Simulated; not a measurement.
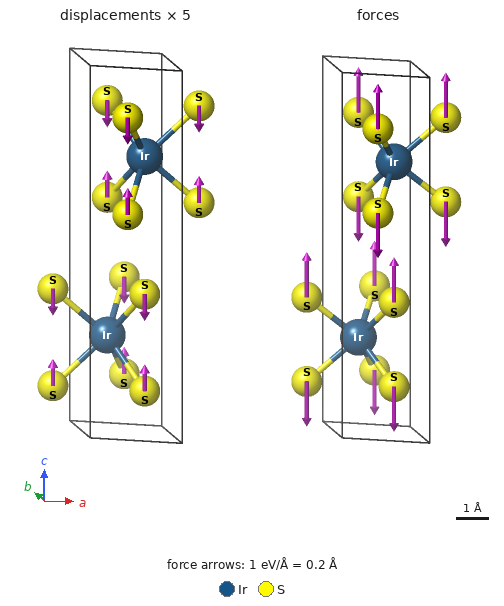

Left: a symmetric starting cell of IrS2 (made from another compound by putting Ir in place of W), with purple arrows for the displacements applied to it (without the part that the change of the cell carries along). Right: the displaced structure with the computed forces. Besides, the cell is strained by −1.9 % along c and −4.9 % across it (volume −11.2 %). A ball-and-stick model of the cell of the calculation, seen slightly off an axis.

All numbers below come from an electronic-structure code, DFT PBE, scalar-relativistic, plane waves, PAW. Set-up: plane-wave cutoff 420 eV; k-point mesh 15 × 15 × 4; occupations gaussian; smearing width 0.1 eV; no spin polarisation.

**Describe the distortion and the response.**

The S atoms are displaced by 0.17 Å relative to the cell. No relaxation follows. The starting cell wasn't computed here and needn't be at equilibrium, so the pressure needn't be due to the change alone. The pressure is 85.8 GPa (not all of it need come from the change, since the unchanged cell can be under pressure at this level too). The principal stresses (compression positive) are 74.8 GPa along c and 91.3 GPa across it. The largest forces, 7.3 eV/Å, act on 4 S atoms of the calculation's cell. The forces point straight back along the displacements (cosine −1.00). Some distances before and after: Ir–S 2.369 → 2.172 Å. The space group stays P6_3/mmc (No. 194).

Run time: the PBE single point behind this (6 atoms in its input) needed 10 s on one thread (processor not recorded). The program was a development build.
